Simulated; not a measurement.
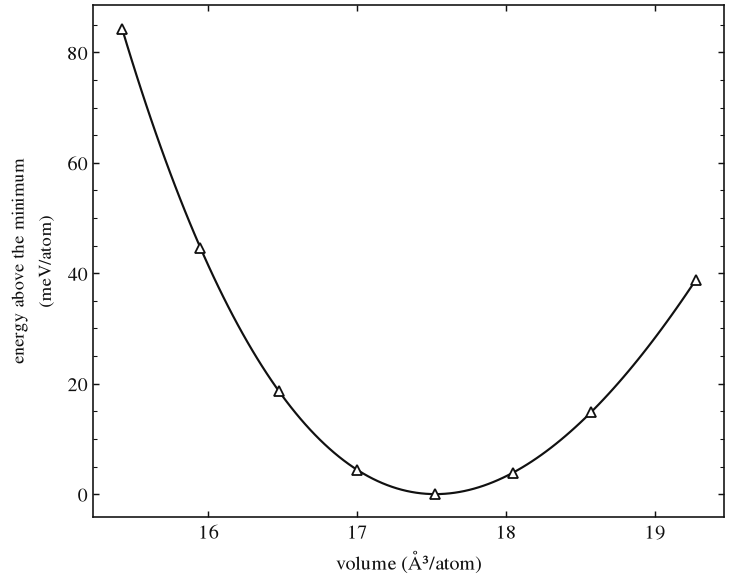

Plotted: energy above the minimum against volume.

Computed with an electronic-structure code: third-order Birch-Murnaghan fit to density functional energies at scaled volumes of the given relaxed cell, shape and atoms relaxed at each volume (as far as symmetry leaves them free); energies count from the fitted minimum; plane waves with PAW datasets, Γ-centred k mesh. Level: PBE, no spin polarisation.

For which of these solids was it computed?
A. MgO, P6_3/mmc (No. 194)
B. SrO, Fm-3m (No. 225)
C. Ti₃AlN, Pm-3m (No. 221)

Answer. B, SrO: energy above the minimum from 0.0 meV/atom to 84.3 meV/atom, V0 17.53 Å³/atom, B0 84.6 GPa. The others give: MgO, energy above the minimum from 0.0 meV/atom to 78.8 meV/atom, V0 11.37 Å³/atom, B0 124 GPa; Ti₃AlN, energy above the minimum from 0.0 meV/atom to 126.8 meV/atom, V0 14.05 Å³/atom, B0 162 GPa.

For MgO, limits of the calculation: odd k mesh can miss points on the zone edge.

Time and hardware: 24 of the runs behind this (inputs of 2 to 5 atoms) took 0.48 to 34 s of wall time each (median 8.1 s), on 1 to 4 threads of various Arm Neoverse and Intel Xeon processors. The hosts were shared, so the times are rough. The program was a development build.
